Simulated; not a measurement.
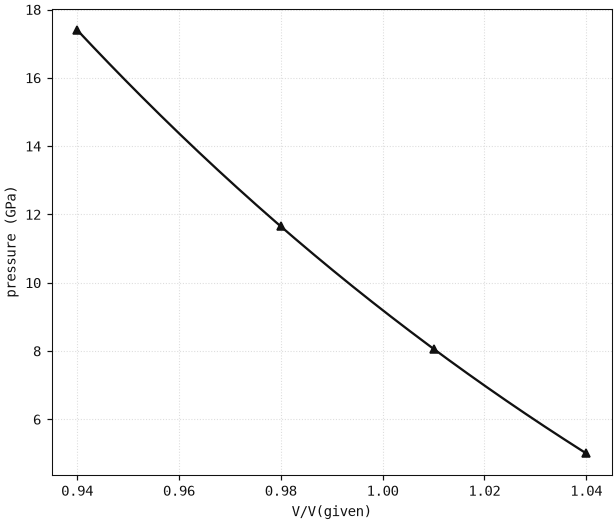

Plotted: pressure against V/V(given) for SnS₂, space group P-3m1 (No. 164).

Structure:
```yaml
crystal:
  lattice:
    - [3.59830, 0.00000, 0.00000]
    - [-1.79920, 3.11620, 0.00000]
    - [0.00000, 0.00000, 5.49400]
  atoms:
    - { symbol: Sn, position: [0.00000, 0.00000, 0.00000] }
    - { symbol: S, position: [0.66667, 0.33333, 0.26390] }
    - { symbol: S, position: [0.33333, 0.66667, 0.73610] }
```

Method: periodic Kohn-Sham DFT of a crystal at fixed atoms, scaled to the stated factor times the given cell; pressure positive in compression. Level: PBE.

```csv
setting,value
method,all-electron PAW
relativity,scalar
k mesh,10×10×6
occupations,Fermi–Dirac
smearing width,0.01 eV
nucleus,Gaussian
```

V(given) is 20.53 Å³/atom.

From this curve and the settings, what does the calculation give for the largest field gradient Vzz at the same points?

The largest field gradient Vzz rises from −4.413 1e21 V/m² at V/V(given) 0.94 to −4.326 1e21 V/m² at 1.04.

```
V/V(given)  largest field gradient Vzz (1e21 V/m²)
      0.94                                  -4.413
      0.98                                  -4.386
      1.01                                  -4.359
      1.04                                  -4.326
```

Limits of the calculation: field gradient without spin-orbit coupling on heavy atoms; the volumes run don't bracket the minimum of the energy, so any equilibrium value is extrapolated; the atomic fractions, and in a volume scan the shape, are frozen while scaling, which makes layered, chain and framework solids too stiff.

Time and hardware: 4 timed runs behind this (inputs of 3 atoms) needed 8.2 to 9.2 s of wall time each, on one thread of Intel Xeon 6975P-C (Granite Rapids). Launch command: `dft run input.yaml --threads 1 --pin off --max-ram 4096MiB --backend cpu --events-out ev --progress --plain --runs-dir out`. The hosts were shared, so the times are rough. The program was a development build.
